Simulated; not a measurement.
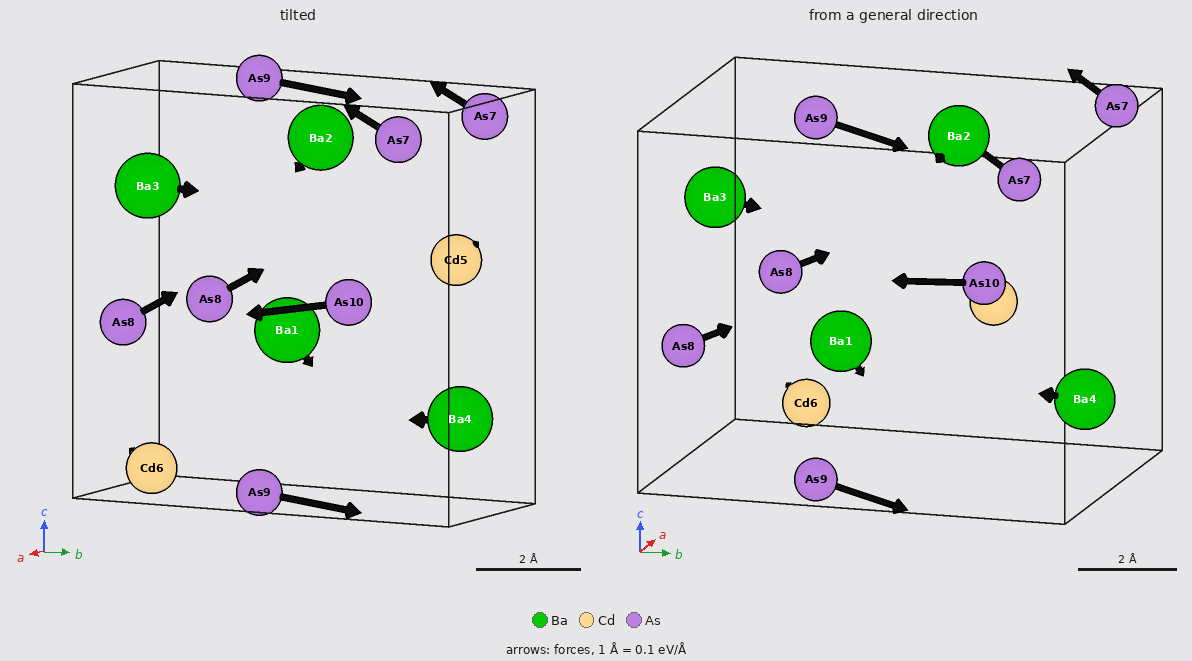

Drawn in the spheres-only manner and seen slightly off an axis and from a general direction. The wireframe shows the simulation cell. The arrows are the computed forces on the atoms.

System: Ba$_{2}$CdAs$_{2}$. Results below were computed with DFT, PAW plane waves, PBE; the settings were a cutoff energy of 420 eV, a 6×6×3 mesh of k-points, Fermi-Dirac smearing of 0.1 eV, no spin polarisation.

> Are the atoms in equilibrium?

No. The atoms still feel forces of up to about 0.17 eV/Å, above a usual threshold of 0.01 to 0.03 eV/Å.

> Which atom is pushed hardest?

As9 and As10, about 0.17 eV/Å.

Shown is a measured structure from the Crystallography Open Database, scaled to 98.8 % of the listed volume, as it stood before any relaxation. It went into a calculation with the program.

Time and hardware: the run behind this (10 atoms in its input) needed 2.3 min of wall time on one thread (processor not recorded). The program was a development build.
